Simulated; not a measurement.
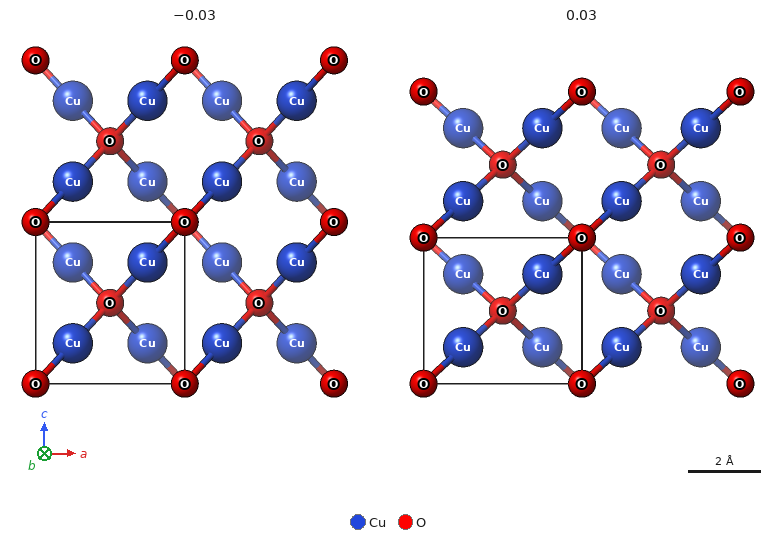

A crystal of Cu2O (set up in Pn-3m), under biaxial strain in the a–b plane (c relaxed, atoms fixed by symmetry), with energies (extrapolated to zero smearing) counted from the relaxed crystal, which is the row at zero. The picture shows the first and the last member. Style: ball-and-stick. Shown: the cell of the calculation, repeated 2 × 1 × 2 with one cell outlined, along the b axis.

Computed with an electronic-structure code: DFT PBE, scalar-relativistic, plane waves, PAW. Settings: plane-wave cutoff 420 eV; k-point mesh 8 × 8 × 8; occupations gaussian; smearing width 0.02 eV; no spin polarisation; force threshold 0.008 eV/Å.

| strain | energy (meV/atom) | a (Å) | c (Å) | band gap (eV) |
| --- | --- | --- | --- | --- |
| −0.03 | 3.85 | 4.169 | 4.518 | 0.42 |
| −0.02 | ? | ? | ? | ? |
| −0.01 | 0.45 | 4.255 | 4.371 | 0.46 |
| 0.0 | 0.00 | 4.298 | 4.298 | 0.48 |
| 0.01 | 0.45 | 4.341 | 4.226 | 0.43 |
| 0.02 | 1.70 | 4.384 | 4.153 | 0.38 |
| 0.03 | 3.81 | 4.427 | 4.080 | 0.34 |

Estimate the missing row from the others, and compare with the calculation.

A parabola through three neighbouring rows (−0.03, −0.01, 0.0) gives, with Lagrange weights, (0.3333)(3.85) + (1.0000)(0.45) + (−0.3333)(0.00) = 1.73 meV/atom. The calculation gives 1.72 meV/atom (a = 4.212 Å, c = 4.444 Å). The estimate is 0.01 meV/atom too high. For the gap a parabola through the rows −0.03, −0.01, 0.0 gives 0.44 eV, and the calculation 0.44 eV (semilocal gaps, lower than measured ones as a rule). From the first member to the last: Cu–O 1.857 → 1.868 Å.

The whole series:

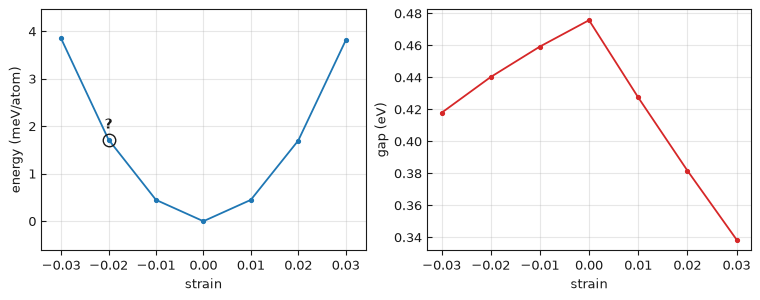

Wall time of the runs with 6 atoms in the input, where recorded: PBE single point, 8.7 s on one thread of Intel Xeon Platinum 8259CL (Skylake/Cascade Lake); PBE cell relaxation (2 runs), 97 s to 1.9 min each on one thread of Arm Neoverse V2. Launch command: `dft run input.yaml --threads 1 --pin off --max-ram 2560MiB --backend cpu --events-out ev --progress --plain --runs-dir out`. This isn't a like-for-like benchmark. The hosts were shared, and the program was a development build.
